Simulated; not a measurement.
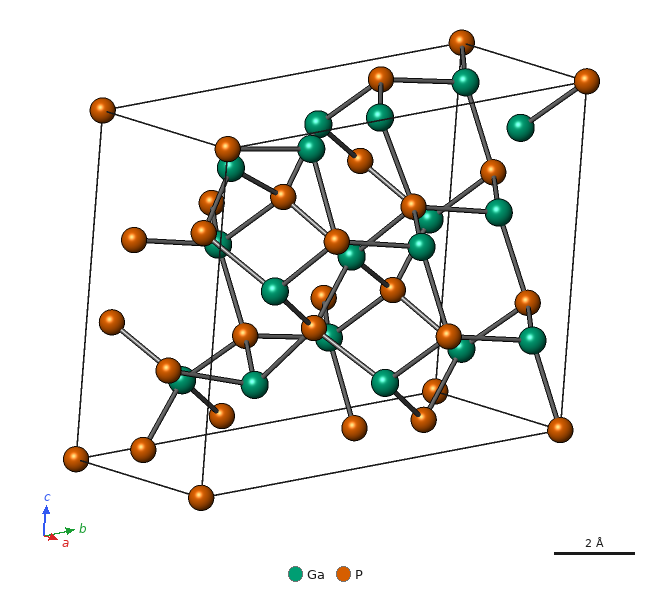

An orthographic ball-and-stick view of the structure, slightly off an axis. Lines trace the edges of the simulation cell.

Bond cut-offs: Ga–P up to 2.98 Å (cut-off distances).

The composition is Ga$_{18}$P$_{17}$.

How many neighbours does P have, and of what kind?

Answer. Four Ga in a distorted tetrahedral arrangement at about 2.3 to 2.5 Å.

How far does the bonding extend?

Answer. The bonds build a three-dimensional framework.

Its origin is a structure listed in the Materials Project, repeated into a supercell with a point defect put in. The atoms were relaxed in a fixed cell with the program, DFT PBE, scalar-relativistic, plane waves, PAW.

The PBE relaxation behind this (35 atoms in its input) took 96 s of wall time on 4 threads of AMD EPYC 7B13 (Zen 3), with a peak memory of 3.2 GiB. The host was shared, and the program was a development build.
